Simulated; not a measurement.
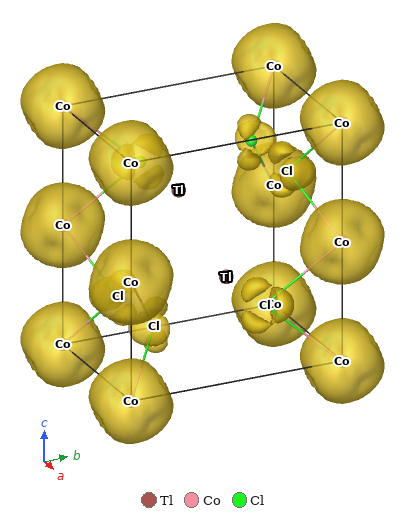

Figure 1: TlCoCl3. Isosurface of the magnetisation density (up minus down) at +0.05 e/Å³ (yellow), seen slightly off an axis. Sticks mark near contacts.

Space group P6₃/mmc; a cell that goes back to a database of computed crystals (as listed there, or changed since), not necessarily the ambient phase; started from the database_194 prototype, which need not be the ambient phase; spin-polarised.

Theory: DFT PBE, scalar-relativistic, plane waves, PAW.

Core electrons are frozen (PAW), and the valence fields are smoothed inside the atomic spheres.

**Which atoms carry the moments, and with what signs?**

The largest spin moments sit on Co: +2.5 μB (×2) in one cell of 10 atoms, with smaller moments on other sites: Cl (up to +0.13 μB): parallel moments (a ferromagnetic arrangement) in this solution. The cell of the calculation (10 atoms) carries 6.0 μB of net spin moment.

Cost: the PBE cell relaxation behind this (10 atoms in its input) took 6.8 min of wall time on one thread of Arm Neoverse V2, with a peak memory of 0.97 GiB. The host was shared, and the program was a development build.
